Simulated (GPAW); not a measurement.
Consider Ti₃Ni.

Input

```
from ase import Atoms
from ase.dft.bandgap import bandgap
from ase.io import write
from ase.units import Bohr, GPa
from gpaw import GPAW, PW, setup_paths
from gpaw.elf import elf_from_dft_calculation

setup_paths.insert(0, '.')

atoms = Atoms(['Ni', 'Ti', 'Ti', 'Ti'],
              cell=[[3.935175, 0.0, 0.0],
                    [0.0, 3.935175, 0.0],
                    [0.0, 0.0, 3.935175]],
              scaled_positions=[[0.0, 0.0, 0.0],
                                [0.5, 0.5, 0.0],
                                [0.5, 0.0, 0.5],
                                [0.0, 0.5, 0.5]],
              pbc=True)
atoms.set_initial_magnetic_moments([1.0, 1.0, 1.0, 1.0])

calc = GPAW(mode=PW(600),
            xc='PBEsol',
            kpts={'size': (7, 7, 7), 'gamma': True},
            occupations={'name': 'fermi-dirac', 'width': 0.05},
            nbands=47,
            convergence={'density': 1e-05, 'energy': 1e-05},
            maxiter=150,
            txt='gpaw.txt')
atoms.calc = calc
energy = atoms.get_potential_energy()
forces = atoms.get_forces()
stress = atoms.get_stress()
calc.write('gs.gpw')
write('result.traj', atoms)
print(f'Energy: {energy:.6f} eV')
print('Forces (eV/A):')
print(forces.round(4))
print('Stress (GPa):', (stress / GPa).round(3))
print('Moments:', calc.get_magnetic_moments().round(3))
print('Fermi level:', round(calc.get_fermi_level(), 4), 'eV')
print(f'Gap: {bandgap(calc)[0]:.4f} eV, direct: {bandgap(calc, direct=True)[0]:.4f} eV')

# fields on the real-space grid
write('density.cube', atoms, data=calc.get_pseudo_density() * Bohr**3)
write('potential.cube', atoms, data=calc.get_electrostatic_potential())
write('spin.cube', atoms, data=(calc.get_pseudo_density(spin=0) - calc.get_pseudo_density(spin=1)) * Bohr**3)
write('elf.cube', atoms, data=elf_from_dft_calculation(calc).data)
```

Run with:

```sh
gpaw-setup -f PBEsol Ni Ti
OMP_NUM_THREADS=1 python run.py
```

Below, planes, directions and counts refer to the conventional cell (a = 3.94 Å, b = 3.94 Å, c = 3.94 Å, α = 90.00°, β = 90.00°, γ = 90.00°).

Space group Pm-3m; a cell that goes back to a database of computed crystals (as listed there, or changed since), not necessarily the ambient phase; computed pressure about −5 GPa in this cell; spin-polarised.

All numbers below come from GPAW 26.7.0, Kohn-Sham DFT of a periodic cell, PBEsol, PAW data sets made by gpaw-setup for the functional.

### What will maps of the valence pseudo-density and electron localisation function show?

Ti–Ni (2.78 Å): ρ is about 0.24 e/Å³ halfway; the ELF is about 0.30 at the midpoint.
Ti–Ti (2.78 Å): the density is about 0.21 e/Å³ at the midpoint; the ELF is about 0.20 at the midpoint: no shared electron pair shows on this line.

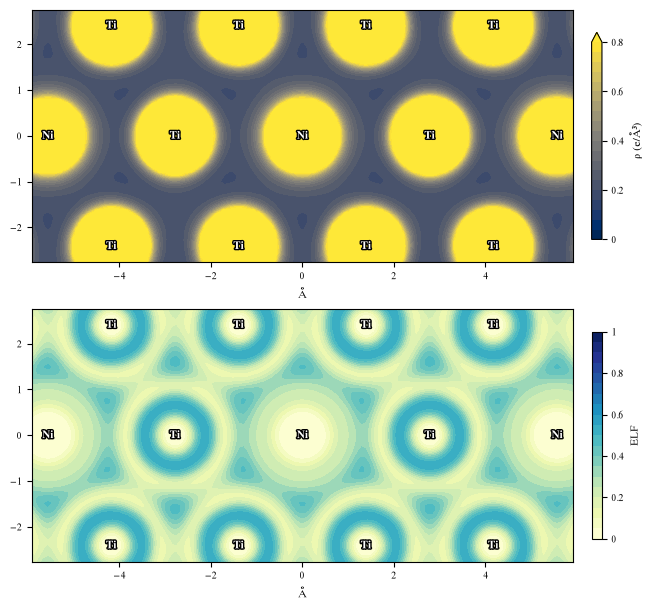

Computed valence pseudo-density and electron localisation function on the (111) plane of the conventional cell, in this order. 

The density is the valence pseudo-density of a PAW calculation; it isn't the true density close to the nuclei.

Time and hardware: the PBEsol single point behind this (4 atoms in its input) needed 2.3 min of wall time on one thread of Arm Neoverse V1. The host was shared, so the time is rough.
